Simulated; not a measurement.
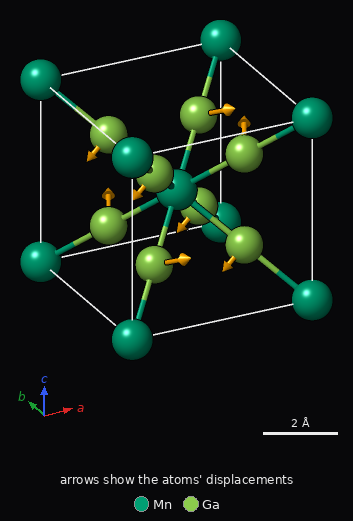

One vibrational mode of solid MnGa4 at the zone centre. The orange arrows give the relative displacements of the atoms. A ball-and-stick model of the conventional cell (2 times the calculation's cell), seen from a free direction. Lengths and directions refer to the drawn axes.

Computed with DFT PBEsol, scalar-relativistic, plane waves, PAW. (plane-wave cutoff 420 eV; k-point mesh 10 × 10 × 10; occupations gaussian; smearing width 0.2 eV; collinear spin)

The frequencies depend somewhat on the k-mesh and the smearing.

> Give the symmetry, activity and frequency of this mode.

This is the T₂u mode (triply degenerate; one member of the set is drawn) at 157 cm⁻¹, optical level 2 of 5, counted from below, silent by symmetry (neither infrared- nor Raman-active). The Mn atoms stay at rest; atoms of one kind move against one another, with no net shift of their sublattice.

Timing: the PBEsol phonon run behind this needed 7.5 min of wall time on 2 threads of Arm Neoverse V2, with a peak memory of 4.1 GiB. The host was shared, so the time is rough. The program was a development build.
